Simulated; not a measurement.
System: a (100) slab cut from TaRu (P4/mmm), ended by Ru above and Ta below, 8 atoms in the cell. Starting structure of the relaxation:

```xyz
8
Lattice="3.0235 0.0000 0.0000 0.0000 3.3872 0.0000 0.0000 0.0000 25.5821" Properties=species:S:1:pos:R:3 pbc="T T T"
Ta    1.5117    1.6936    7.5000
Ru    0.0000    0.0000    9.0117
Ta    1.5117    1.6936   10.5235
Ru    0.0000    0.0000   12.0352
Ta    1.5117    1.6936   13.5469
Ru    0.0000    0.0000   15.0586
Ta    1.5117    1.6936   16.5704
Ru    0.0000    0.0000   18.0821
```

Level of theory: DFT PBEsol, scalar-relativistic, plane waves, PAW, no spin polarisation, 11×10×1 k mesh, Gaussian smearing of 0.1 eV.

What does the potential across the slab give for the work function?

The work function is 4.18 eV on the top face and 4.21 eV on the bottom face. The two vacuum levels nearly agree, so the slab has next to no dipole along its normal. The outermost atoms are 10.2 Å apart, which leaves 15.3 Å of vacuum in a cell 25.6 Å high.

Spin-orbit coupling is left out, which matters for Ta.

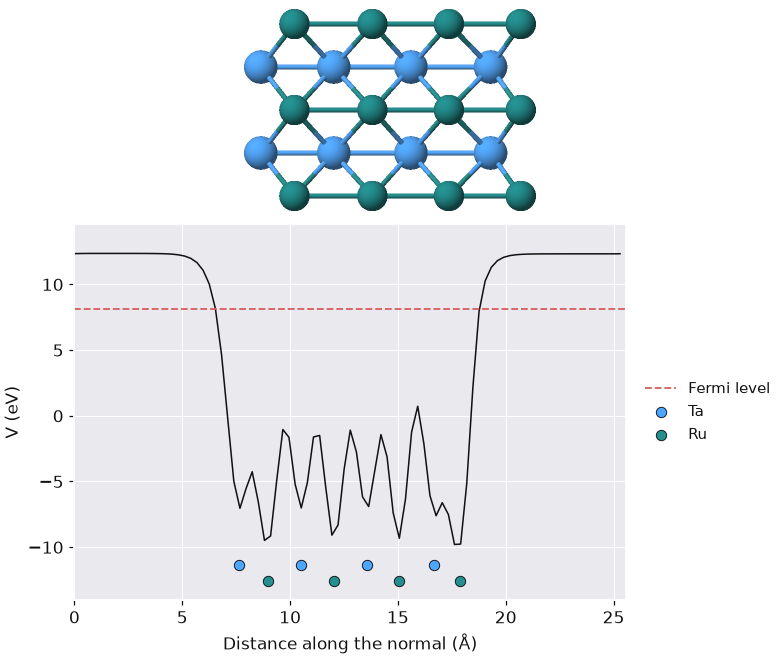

Plane-averaged electrostatic potential energy of an electron across the slab; circles at the bottom mark the heights of the atoms (positions after relaxation). The structure is drawn too.

Cost: a run of the PBEsol relaxation behind this (8 atoms in its input) took 16 min of wall time on one thread of Intel Xeon at 2.5 GHz (Skylake/Cascade Lake), with a peak memory of 0.8 GiB. Launch command: `dft run input.yaml --threads 1 --pin off --max-ram 2560MiB --backend cpu --events-out ev --progress --plain --runs-dir out`. The host was shared with other jobs. The program was a development build.
